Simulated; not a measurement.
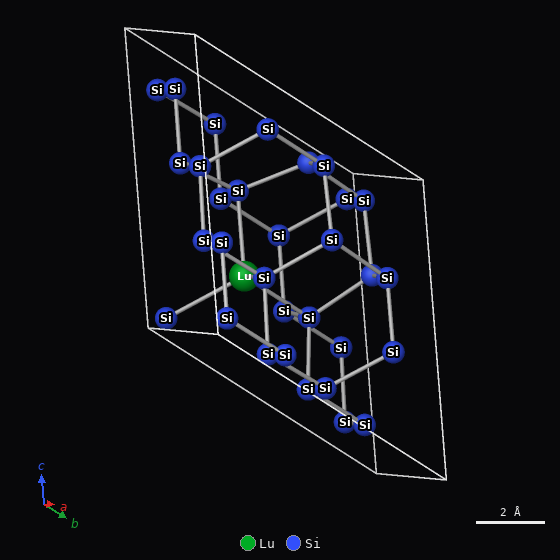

Shown here is a ball-and-stick view of the crystal, taken from a general direction. The edges of the supercell are marked. The host is Si, in a cell of 32 sites, and the cell is neutral.

Q: How does this supercell depart from the perfect host?

A: Lutetium on a silicon site (a substitutional impurity). It is bonded to four Si in a tetrahedral arrangement at about 2.7 Å.

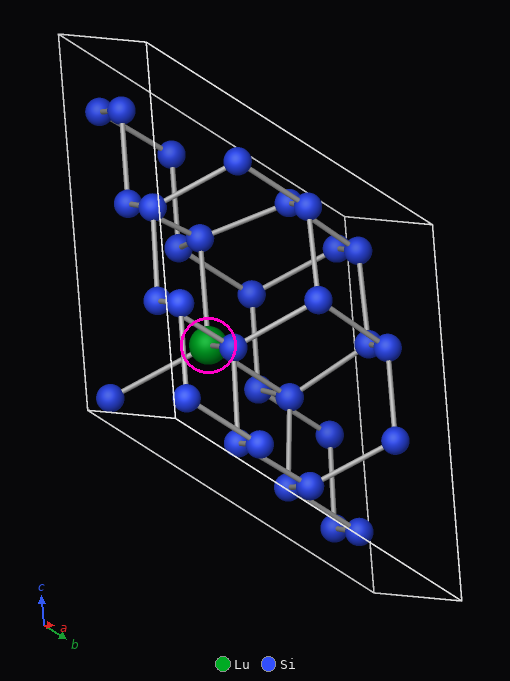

The same cell with a ring at the defect's site.

The atoms were relaxed in the host's cell with DFT PBEsol, scalar-relativistic, plane waves, PAW.

Run time: the PBEsol relaxation behind this (32 atoms in its input) needed 38 s of wall time on 8 threads of Arm Neoverse V1, with a peak memory of 1.7 GiB. The machine was shared with other jobs. The program was a development build.
